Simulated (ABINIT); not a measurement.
**MoS₂: band-structure run (part 1 of 4)**

The run: band-structure run of MoS₂ (R3m, 3 atoms in the cell). Method and program: Kohn-Sham DFT of a periodic cell, PBE, spin-orbit coupling, JTH PAW PBE v2.0, no spin polarisation (ABINIT 10.8.3).

The structure derives from an entry of the Crystallography Open Database.

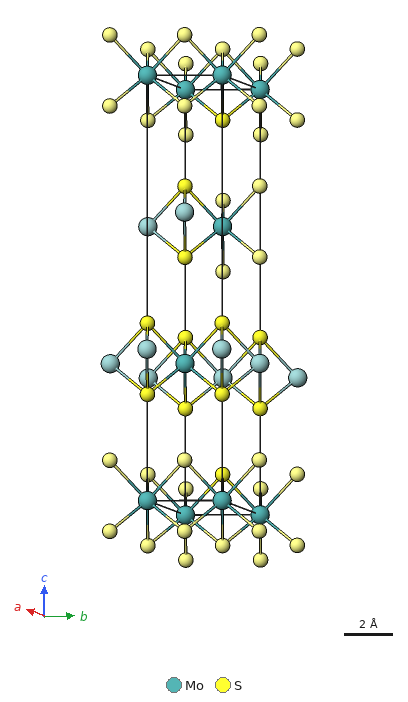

**Figure 1.** The structure as given in the input (ball-and-stick view of the cell 3 times as large as that of the calculation, set on its symmetry axes, seen at an oblique angle; neighbours outside the cell are drawn fainter). An atom can appear more than once, as a periodic image.

**Summary**

```csv
quantity,value
outcome,converged
space group (tolerance 0.01 Å),R3m (160)
electrons treated,26
free energy,−2437.9288 eV
Fermi energy,8.907 eV
gap on the k-point mesh,0.92 eV
gap on the band path,1.65 eV
pressure,5.37 GPa
largest force (length of the vector),0.534 eV/Å
hardware,"1 thread of Arm Neoverse V1, 24 GiB of memory available, shared host"
wall time,18 min
peak memory,0.36 GiB
```

**Notes**

The cell is under a pressure of 5.4 GPa at this level, so it is not at its volume of zero pressure.

**Input**
```
# Datasets: ground state, then fixed potential
ndtset 2

# Pseudopotentials
pp_dirpath "./"
pseudos "Mo.GGA_PBE-JTH.xml, S.GGA_PBE-JTH.xml"

# Structure
acell 3*1.0 Angstrom
rprim
     1.5800000000     0.9122134253     6.1500000000
    -1.5800000000     0.9122134253     6.1500000000
     0.0000000000    -1.8244268506     6.1500000000
ntypat 2
znucl 42 16
natom 3
typat 1 2 2
xred
     0.0000000000     0.0000000000     0.0000000000
     0.4170000000     0.4170000000     0.4170000000
     0.2500000000     0.2500000000     0.2500000000

# Plane-wave basis
ecut 20.0
pawecutdg 40.0
pawxcdev 0

# Exchange and correlation
ixc 11

# Bands and occupations
occopt 3
tsmear 0.05 eV

# Spin
nspinor 2
nspden 1
pawspnorb 1

# SCF cycle
nstep 100

# Output
iomode 3
prtwf 0
prteig 0
prtebands 0
prtden1 1

# Dataset 1
kptopt1 4
ngkpt1 6 6 6
nshiftk1 1
shiftk1 0.0 0.0 0.0
nband1 34
tolvrs1 1.0e-9

# Dataset 2: bands along G-L-B1
iscf2 -2
getden2 1
nband2 46
nbdbuf2 8
tolwfr2 1.0e-11
kptopt2 -2
ndivsm2 8
prteig2 1
kptbounds2
     0.0000000000     0.0000000000     0.0000000000
     0.5000000000     0.0000000000     0.0000000000
     0.5000000000     0.1813340090    -0.1813340090
```

Run as:
```bash
abinit run.abi > log 2>&1
```

**The program's output**
```
.Version 10.8.3 of ABINIT
 DATASET    1 : space group R3 (#146); Bravais hR (rhombohedral)
================================================================================
 Values of the parameters that define the memory need for DATASET  1.
     intxc =       0    ionmov =       0      iscf =      17    lmnmax =      18
     lnmax =       6     mgfft =      50  mpssoang =       3    mqgrid =    3001
     natom =       3  nloc_mem =       2    nspden =       1   nspinor =       2
    nsppol =       1      nsym =       3    n1xccc =       1    ntypat =       2
    occopt =       3   xclevel =       2
       mpw =        1554          nfft =      125000          nkpt =          76
 PAW method is used; the additional fine FFT grid is defined by:
   mgfftf=        72    nfftf =    373248
================================================================================
================================================================================

 DATASET    2 : space group R3 (#146); Bravais hR (rhombohedral)
================================================================================
 Values of the parameters that define the memory need for DATASET  2.
     intxc =       0    ionmov =       0      iscf =      -2    lmnmax =      18
     lnmax =       6     mgfft =      50  mpssoang =       3    mqgrid =    3001
     natom =       3  nloc_mem =       2    nspden =       1   nspinor =       2
    nsppol =       1      nsym =       3    n1xccc =       1    ntypat =       2
    occopt =       3   xclevel =       2
       mpw =        1554          nfft =      125000          nkpt =          22
 PAW method is used; the additional fine FFT grid is defined by:
   mgfftf=        72    nfftf =    373248
================================================================================
================================================================================

--------------------------------------------------------------------------------
------------- Echo of variables that govern the present computation ------------
--------------------------------------------------------------------------------
 -outvars: echo values of preprocessed input variables --------
            acell      1.8897261259E+00  1.8897261259E+00  1.8897261259E+00 Bohr
              amu      9.59400000E+01  3.20660000E+01
             ecut      2.00000000E+01 Hartree
           getden1          0
           getden2          1
             iscf1         17
             iscf2         -2
                       outvar_i_n : Printing only first  50 k-points.
              ixc          11
           jdtset        1    2
                       outvar_i_n : Printing only first  50 k-points.
           kptopt1          4
           kptopt2         -2
         kptrlatt        6    0    0      0    6    0      0    0    6
          kptrlen1     3.58292073E+01
          kptrlen2     3.00000000E+01
            natom           3
            nband1         34
            nband2         46
           nbdbuf1          0
           nbdbuf2          8
           ndtset           2
           ndivsm1          0
           ndivsm2          8
            ngfft          50      50      50
          ngfftdg          72      72      72
             nkpt1         76
             nkpt2         22
          nspinor           2
            nstep         100
             nsym           3
           ntypat           2
                       prtocc : prtvol=0, do not print more k-points.
           occopt           3
        pawcpxocc           2
        pawecutdg      4.00000000E+01 Hartree
        pawspnorb           1
         pawxcdev           0
        prtebands           0
           prteig1          0
           prteig2          1
            prtwf           0
            rprim      1.5800000000E+00  9.1221342530E-01  6.1500000000E+00
                      -1.5800000000E+00  9.1221342530E-01  6.1500000000E+00
                       0.0000000000E+00 -1.8244268506E+00  6.1500000000E+00
           shiftk1     0.00000000E+00  0.00000000E+00  0.00000000E+00
           shiftk2     5.00000000E-01  5.00000000E-01  5.00000000E-01
          spgroup         146
           tolvrs1     1.00000000E-09
           tolvrs2     0.00000000E+00
           tolwfr1     0.00000000E+00
           tolwfr2     1.00000000E-11
           tsmear      1.83746611E-03 Hartree
            typat      1  2  2
           useylm           1
                       outvars : Printing only first  50 k-points.
           xangst      0.0000000000E+00  0.0000000000E+00  0.0000000000E+00
                      -3.8351262239E-17 -2.6932164767E-17  7.6936500000E+00
                       0.0000000000E+00  0.0000000000E+00  4.6125000000E+00
            xcart      0.0000000000E+00  0.0000000000E+00  0.0000000000E+00
                      -7.2473382215E-17 -5.0894415388E-17  1.4538891409E+01
                       0.0000000000E+00  0.0000000000E+00  8.7163617557E+00
             xred      0.0000000000E+00  0.0000000000E+00  0.0000000000E+00
                       4.1700000000E-01  4.1700000000E-01  4.1700000000E-01
                       2.5000000000E-01  2.5000000000E-01  2.5000000000E-01
            znucl       42.00000   16.00000

================================================================================

 chkinp: Checking input parameters for consistency, jdtset=   1.

 chkinp: Checking input parameters for consistency, jdtset=   2.

================================================================================
== DATASET  1 ==================================================================

--- !DatasetInfo
iteration_state: {dtset: 1, }
dimensions: {natom: 3, nkpt: 76, mband: 34, nsppol: 1, nspinor: 2, nspden: 1, mpw: 1554, }
cutoff_energies: {ecut:  20.0, pawecutdg:  40.0, }
electrons: {nelect:   2.60000000E+01, charge:   0.00000000E+00, occopt:   3.00000000E+00, tsmear:   1.83746611E-03, }
meta: {optdriver: 0, ionmov: 0, optcell: 0, iscf: 17, paral_kgb: 0, }
...

 Exchange-correlation functional for the present dataset will be:
  GGA: Perdew-Burke-Ernzerhof functional - ixc=11
  J.P.Perdew, K.Burke, M.Ernzerhof, PRL 77, 3865 (1996)

 Real(R)+Recip(G) space primitive vectors, cartesian coordinates (Bohr,Bohr^-1):
 R(1)=  2.9857673  1.7238335 11.6218157  G(1)=  0.1674611  0.0966837  0.0286817
 R(2)= -2.9857673  1.7238335 11.6218157  G(2)= -0.1674611  0.0966837  0.0286817
 R(3)=  0.0000000 -3.4476671 11.6218157  G(3)=  0.0000000 -0.1933675  0.0286817
 Unit cell volume ucvol=  3.5890253E+02 bohr^3
 Angles (23,13,12)=  2.85174998E+01  2.85174998E+01  2.85174998E+01 degrees

 Coarse grid specifications (used for wave-functions):

 getcut: wavevector=  0.0000  0.0000  0.0000  ngfft=  50  50  50
         ecut(hartree)=     20.000   => boxcut(ratio)=   2.04882

 Fine grid specifications (used for densities):

 getcut: wavevector=  0.0000  0.0000  0.0000  ngfft=  72  72  72
         ecut(hartree)=     40.000   => boxcut(ratio)=   2.08681

--- Pseudopotential description ------------------------------------------------
- pspini: atom type   1  psp file is ./Mo.GGA_PBE-JTH.xml
 Pseudopotential format is: paw10
 basis_size (lnmax)=  6 (lmn_size= 18), orbitals=   0   0   1   1   2   2
 Spheres core radius: rc_sph= 2.20740211
 Shapefunction is SIN type: shapef(r)=[sin(pi*r/rshp)/(pi*r/rshp)]**2
 Radius for shape functions =  1.91008465
 Compensation charge density is not taken into account in XC energy/potential

- pspini: atom type   2  psp file is ./S.GGA_PBE-JTH.xml
 Pseudopotential format is: paw10
 basis_size (lnmax)=  4 (lmn_size=  8), orbitals=   0   0   1   1
 Spheres core radius: rc_sph= 1.90380259
 Shapefunction is SIN type: shapef(r)=[sin(pi*r/rshp)/(pi*r/rshp)]**2
 Radius for shape functions =  1.40128485
 Compensation charge density is not taken into account in XC energy/potential

   8.88596673E+02                                ecore*ucvol(ha*bohr**3)
--------------------------------------------------------------------------------

================================================================================

--- !BeginCycle
iteration_state: {dtset: 1, }
solver: {iscf: 17, nstep: 100, nline: 4, wfoptalg: 10, }
tolerances: {tolvrs: 1.00E-09, }
...

     iter   Etot(hartree)      deltaE(h)  residm     nres2
 ETOT  1  -89.206802982042    -8.921E+01 1.636E+00 5.319E+01
 ETOT  2  -89.601292926375    -3.945E-01 9.259E-02 1.262E+01
 ETOT  3  -89.593075398887     8.218E-03 4.747E-02 2.892E+00
 ETOT  4  -89.592280250545     7.951E-04 3.118E-03 2.283E-01
 ETOT  5  -89.592232080364     4.817E-05 7.838E-04 3.653E-02
 ETOT  6  -89.592222357720     9.723E-06 7.420E-05 5.936E-03
 ETOT  7  -89.592227868702    -5.511E-06 2.418E-05 5.165E-04
 ETOT  8  -89.592228961365    -1.093E-06 3.743E-06 6.949E-05
 ETOT  9  -89.592229218435    -2.571E-07 1.848E-06 5.621E-06
 ETOT 10  -89.592229223462    -5.026E-09 2.259E-07 6.704E-07
 ETOT 11  -89.592229225690    -2.228E-09 1.144E-07 1.407E-07
 ETOT 12  -89.592229225715    -2.569E-11 1.386E-08 1.746E-08
 ETOT 13  -89.592229225816    -1.003E-10 7.048E-09 3.278E-09
 ETOT 14  -89.592229225824    -8.058E-12 8.564E-10 2.794E-10

 At SCF step   14       nres2   =  2.79E-10 < tolvrs=  1.00E-09 =>converged.

 Cartesian components of stress tensor (hartree/bohr^3)
  sigma(1 1)= -1.56033307E-04  sigma(3 2)=  0.00000000E+00
  sigma(2 2)= -1.56033307E-04  sigma(3 1)=  0.00000000E+00
  sigma(3 3)= -2.35712472E-04  sigma(2 1)=  0.00000000E+00

--- !ResultsGS
iteration_state: {dtset: 1, }
comment   : Summary of ground state results
lattice_vectors:
- [  2.9857673,   1.7238335,  11.6218157, ]
- [ -2.9857673,   1.7238335,  11.6218157, ]
- [  0.0000000,  -3.4476671,  11.6218157, ]
lattice_lengths: [  12.12242,   12.12242,   12.12242, ]
lattice_angles: [ 28.517,  28.517,  28.517, ] # degrees, (23, 13, 12)
lattice_volume:   3.5890253E+02
convergence: {deltae: -8.058E-12, res2:  2.794E-10, residm:  8.564E-10, diffor: null, }
etotal    :  -8.95922292E+01
entropy   :   0.00000000E+00
fermie    :   3.27311520E-01
cartesian_stress_tensor: # hartree/bohr^3
- [ -1.56033307E-04,   0.00000000E+00,   0.00000000E+00, ]
- [  0.00000000E+00,  -1.56033307E-04,   0.00000000E+00, ]
- [  0.00000000E+00,   0.00000000E+00,  -2.35712472E-04, ]
pressure_GPa:   5.3721E+00
xred      :
- [  0.0000E+00,   0.0000E+00,   0.0000E+00, Mo]
- [  4.1700E-01,   4.1700E-01,   4.1700E-01,  S]
- [  2.5000E-01,   2.5000E-01,   2.5000E-01,  S]
cartesian_forces: # hartree/bohr
- [ -1.29601928E-18,   1.06536284E-19,   1.69475387E-03, ]
- [  1.78638134E-19,  -1.96966400E-18,   8.68217558E-03, ]
- [  1.11738115E-18,   1.86312772E-18,  -1.03769294E-02, ]
force_length_stats: {min:   1.69475387E-03, max:   1.03769294E-02, mean:   6.91795297E-03, }
...

 Integrated electronic density in atomic spheres:
 ------------------------------------------------
 Atom  Sphere_radius  Integrated_density
    1        2.20740         11.30443589
    2        1.90380          3.60810866
    3        1.90380          3.61364538

================================================================================

 ----iterations are completed or convergence reached----

 Mean square residual over all n,k,spin=   15.886E-13; max=  85.637E-11
 reduced coordinates (array xred) for    3 atoms
       0.000000000000      0.000000000000      0.000000000000
       0.417000000000      0.417000000000      0.417000000000
       0.250000000000      0.250000000000      0.250000000000
 rms dE/dt=  9.1494E-02; max dE/dt=  1.2074E-01; dE/dt below (all hartree)
    1      -0.019549959077     -0.019549959077     -0.019549959077
    2      -0.100756486319     -0.100756486319     -0.100756486319
    3       0.120744919299      0.120744919299      0.120744919299

 cartesian coordinates (angstrom) at end:
    1      0.00000000000000     0.00000000000000     0.00000000000000
    2     -0.00000000000000    -0.00000000000000     7.69365000000000
    3      0.00000000000000     0.00000000000000     4.61250000000000

 cartesian forces (hartree/bohr) at end:
    1     -0.00000000000000     0.00000000000000     0.00169475386601
    2      0.00000000000000    -0.00000000000000     0.00868217558380
    3      0.00000000000000     0.00000000000000    -0.01037692944981
 frms,max,avg= 4.5452421E-03 1.0376929E-02   0.000E+00  0.000E+00 -1.258E-05 h/b
```
